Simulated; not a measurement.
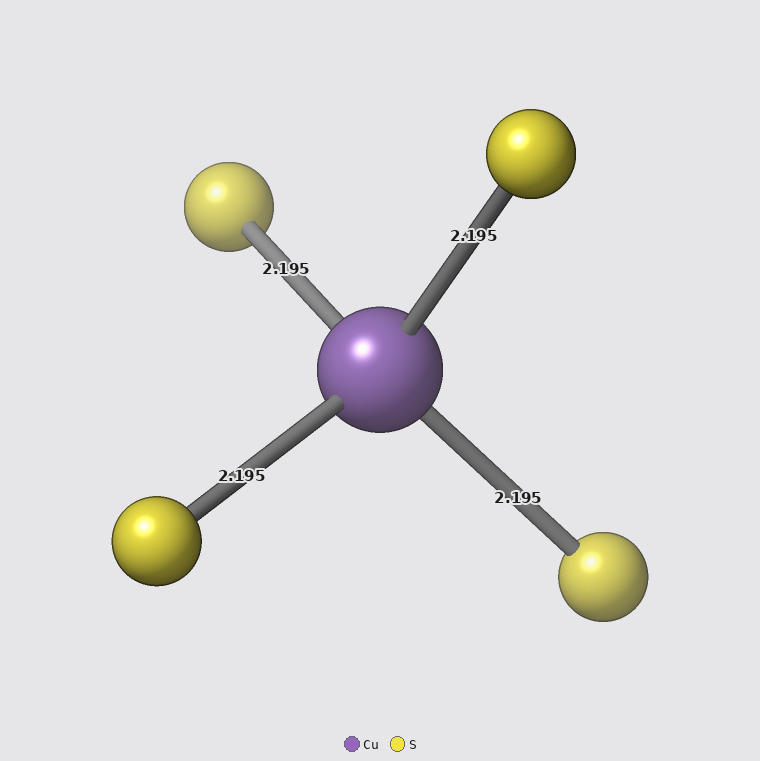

The surroundings of site Cu1 (at 0.250, 0.250, 0.750) in CuS in space group F-43m, with bond lengths in Å.

Source of the atomic positions: the geometry relaxed with DFT LDA, scalar-relativistic, plane waves, PAW.

```
Cu S
1.0
     5.06954    0.00000    0.00000
     0.00000    5.06954    0.00000
     0.00000    0.00000    5.06954
Cu S
4 4
Direct
  0.25000 0.25000 0.75000
  0.25000 0.75000 0.25000
  0.75000 0.25000 0.25000
  0.75000 0.75000 0.75000
  0.00000 0.00000 0.00000
  0.00000 0.50000 0.50000
  0.50000 0.00000 0.50000
  0.50000 0.50000 0.00000
```

Bond valence s = exp((R0 − d)/b), R0 fitted to published crystal structures with b = 0.37 Å; R0 in Å: Cu2+–S 2.020.

> Calculate the bond-valence sum of Cu1 from the bonds drawn.

4 × 0.623 = 2.49 v.u., against a formal valence of 2: overbonded (bonds short for this ion) by 0.49.

> And over the whole structure?

| site | x, y, z | formal valence | bond-valence sum | difference |
| --- | --- | --- | --- | --- |
| Cu1 | 0.250, 0.250, 0.750 | +2 | 2.52 | 0.52 |
| S1 | 0.000, 0.000, 0.000 | −2 | 2.52 | 0.52 |

These sums include all anions within 5 Å. The global instability index (root mean square of the differences over all atoms) is 0.52 v.u.: above 0.2, which by the usual rule of thumb marks a strained structure, or a parameter that doesn't suit the bond. Cells relaxed with LDA tend to have short bonds, which raises the sums.

Timing: the LDA cell relaxation behind this (2 atoms in its input) needed 47 s of wall time on one thread of Arm Neoverse V1. Command: `dft run input.yaml --threads 1 --pin off --max-ram 2560MiB --backend cpu --events-out ev --progress --plain --runs-dir out`. The host was shared, and the program was a development build.
